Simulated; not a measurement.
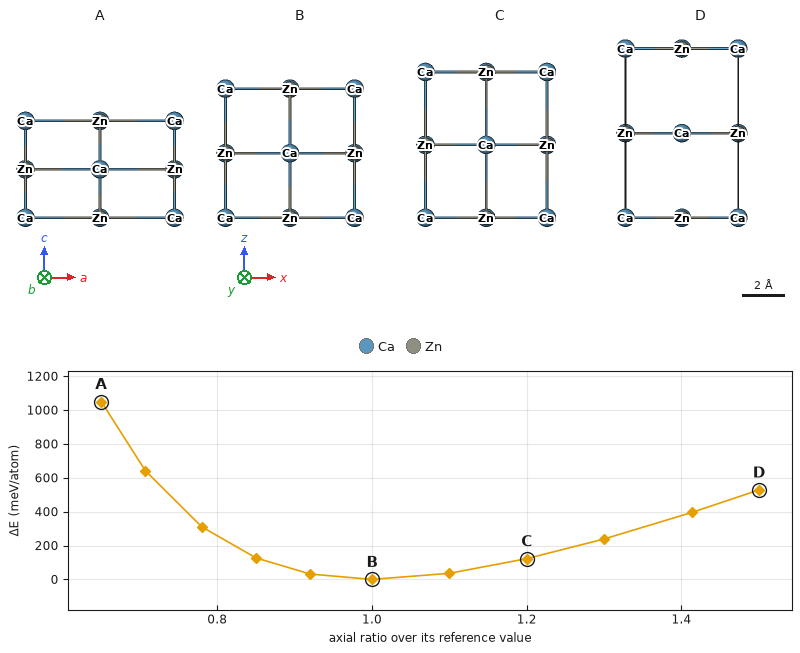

A scan of crystalline CaZn (Fm-3m): the ratio of the cell's length along z to its lengths across, counted as 1 for the reference, is changed at fixed volume (a tetragonal or Bain path), with the atoms kept at their fractional coordinates. x, y and z are the Cartesian axes of the input. The lettered frames are marked on the plot. A ball-and-stick model of the conventional cell (4 times the calculation's cell), seen along the b axis. Lengths and directions refer to the drawn axes.

Computed with DFT PBEsol, scalar-relativistic, plane waves, PAW. Set-up: plane-wave cutoff 420 eV; k-point mesh 14 × 14 × 14; occupations gaussian; smearing width 0.15 eV; no spin polarisation. Energies (free energies at the smearing named) are counted from the cell as listed in its source, which wasn't relaxed.

Question: What does the scan show?

Answer: The lowest computed point lies at the relative ratio 1.00 (0 meV/atom). At the ends of the scan the energy is 1051 meV/atom (0.65) and 528 meV/atom (1.50). The unrelaxed reference is under a pressure of −1.7 GPa. The distortion takes the space group from Fm-3m to I4/mmm. At the relative ratio 1.50 the cell of the drawing goes a 6.177 → 5.396 Å, b 6.177 → 5.396 Å, c 6.177 → 8.095 Å.

Run times: 11 of the runs behind this (PBEsol single point; inputs of 2 atoms) needed 4.5 to 13 s of wall time each (median 11 s), on one thread (processor not recorded). The program was a development build.
